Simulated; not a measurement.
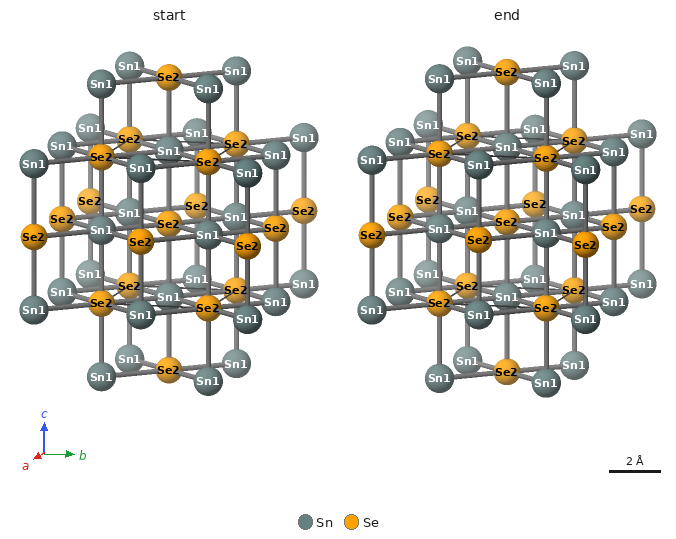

The structure of solid SnSe (set up in I4/mmm) before (left) and after (right) a relaxation, at one scale.

Style: ball-and-stick. Shown: the conventional cell (2 times the calculation's cell), slightly off an axis. Lengths and directions refer to the drawn axes.

Case: film's bulk on the substrate's plane, third vector and atoms relaxed.

These are results of an electronic-structure code, DFT PBE, scalar-relativistic, plane waves, PAW, not measurements. (plane-wave cutoff 420 eV; k-point mesh 8 × 8 × 12; occupations gaussian; smearing width 0.1 eV; no spin polarisation; cell relaxed at fixed a, b, gamma; force threshold 0.01 eV/Å; at most 50 steps)

**Summarise the run.**

The atoms keep their places relative to the cell (all moves are under 0.005 Å). The volume changes by +2.4 %, with a = b unchanged at 4.387 Å, c 5.895 → 6.036 Å (+2.4 %). Some distances before and after: Sn1–Se2 2.947 → 3.018 Å. The space group, which depends on the tolerance, stays I4/mmm (No. 139). Over 2 accepted moves (3 points after the start) the energy falls by 12.8 meV per cell of the calculation. All forces vanish by symmetry, so only the cell relaxes. Pressure: −0.56 GPa at the start and −1.81 GPa at the end. The SCF was repeated once at an unchanged geometry on a basis and grid sized afresh for the cell, which shifted the energy by 0.2 meV per cell of the calculation at most.

The PBE cell relaxation behind this (2 atoms in its input) took 41 s on one thread (processor not recorded). The program was a development build.
